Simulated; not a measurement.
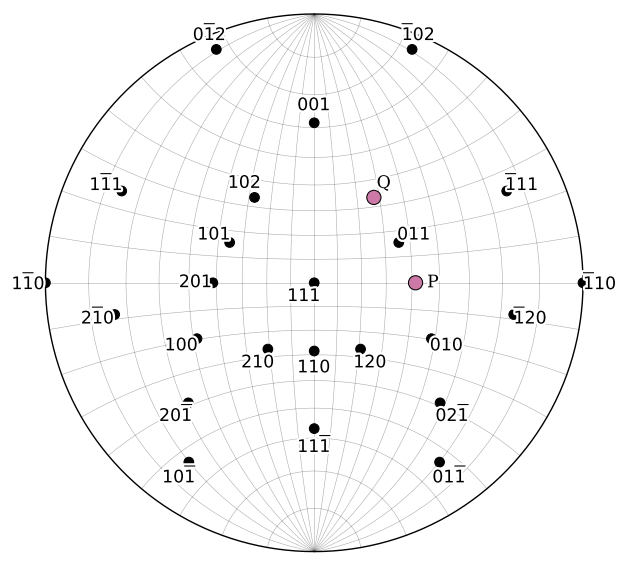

For HgPt, the end point of a relaxation at a target pressure of 15 GPa with DFT PBEsol, scalar-relativistic, plane waves, PAW: stereographic projection of plane normals (upper hemisphere) centred on (1 1 1). All values are computed from the atomic coordinates in the standard setting (tolerance 0.002 Å).

a = 2.907 Å, b = 2.907 Å, c = 3.789 Å, α = 90.00°, β = 90.00°, γ = 90.00°.

### Index the poles marked P, Q.

P is (0 2 1), 41.3° from the centre; Q is (0 1 2), 42.4° from the centre.

### What is the angle between the normals of (2 −1 0) and (1 0 2), and what are their d_hkl = 1/|g|?

60.8°; d = 1.300 Å and 1.587 Å.

Run time: the run behind this (2 atoms in its input) took 18 s of wall time on one thread (processor not recorded). The program was a development build.
